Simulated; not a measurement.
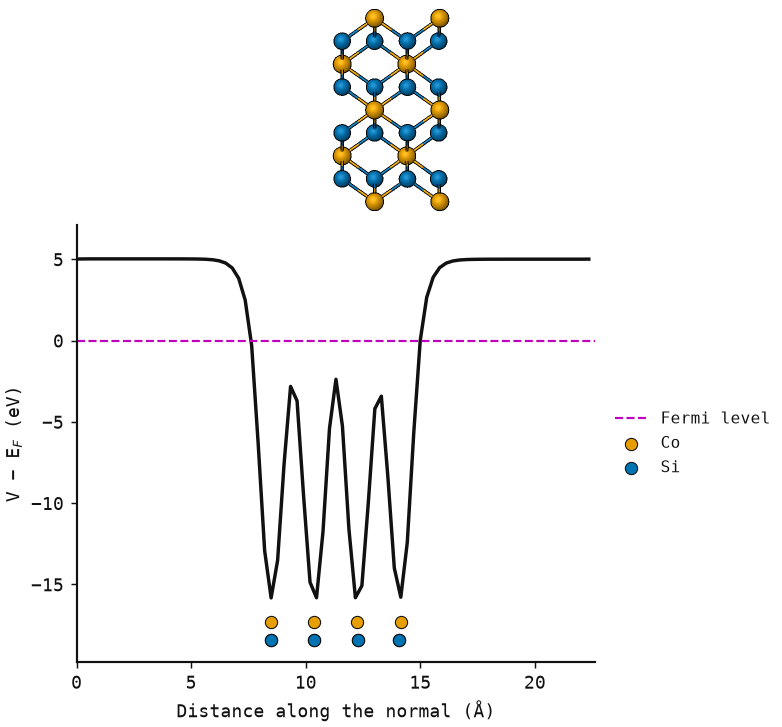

Plane-averaged electrostatic potential energy of an electron across the slab; circles at the bottom mark the heights of the atoms (positions after relaxation). The structure is drawn too.

The input:

```
crystal:
  lattice:
    - [3.7565103743, 0.0, 0.0]
    - [0.0, 5.3125079185, 0.0]
    - [0.0, 0.0, 22.6347655614]
  atoms:
    - { symbol: Co, position: [0.5, 0.5, 0.3755285195] }
    - { symbol: Si, position: [0.0, 0.75, 0.3755285195] }
    - { symbol: Si, position: [0.0, 0.25, 0.3755285195] }
    - { symbol: Co, position: [0.0, 0.0, 0.4585095065] }
    - { symbol: Si, position: [0.5, 0.25, 0.4585095065] }
    - { symbol: Si, position: [0.5, 0.75, 0.4585095065] }
    - { symbol: Co, position: [0.5, 0.5, 0.5414904935] }
    - { symbol: Si, position: [0.0, 0.75, 0.5414904935] }
    - { symbol: Si, position: [0.0, 0.25, 0.5414904935] }
    - { symbol: Co, position: [0.0, 0.0, 0.6244714805] }
    - { symbol: Si, position: [0.5, 0.25, 0.6244714805] }
    - { symbol: Si, position: [0.5, 0.75, 0.6244714805] }
basis:
  ecutwfc: 420
kpoints:
  mp_grid: { grid: [8, 6, 1] }
hamiltonian:
  xc: pbesol
scf:
  occupations: { method: gaussian, width: 0.1 }
output:
  forces: true
  eigenvalues: true
  write_density: true
  write_potential: true
  elf: true
  volumetric_format: npy
relax:
  adjacent_minimum: "off"
  f_tol: 0.03
  max_steps: 70
  constraints: [{ sites: [0, 1, 2, 3, 4, 5] }]
efield:
  axis: 3
  dipole_correction: true
  ramp_width: 0.04
```

Launched with:
```bash
dft run input.yaml --threads 2 --pin off --max-ram 5120MiB --backend cpu --events-out ev --progress --plain --runs-dir out
```

Question: What is the work function?

Answer: The work function is 5.01 eV on the top face and 5.03 eV on the bottom face. The two vacuum levels nearly agree, so the slab has next to no dipole along its normal.

Question: How thick are slab and vacuum?

Answer: The outermost atoms are 5.7 Å apart, which leaves 17.0 Å of vacuum in a cell 22.6 Å high.

The run has no spin polarisation, so a magnetic state may lie lower.

A run of the PBEsol relaxation behind this (12 atoms in its input) took 1.9 min on 2 threads of Arm Neoverse V2, with a peak memory of 0.88 GiB. The host was shared, and the program was a development build.
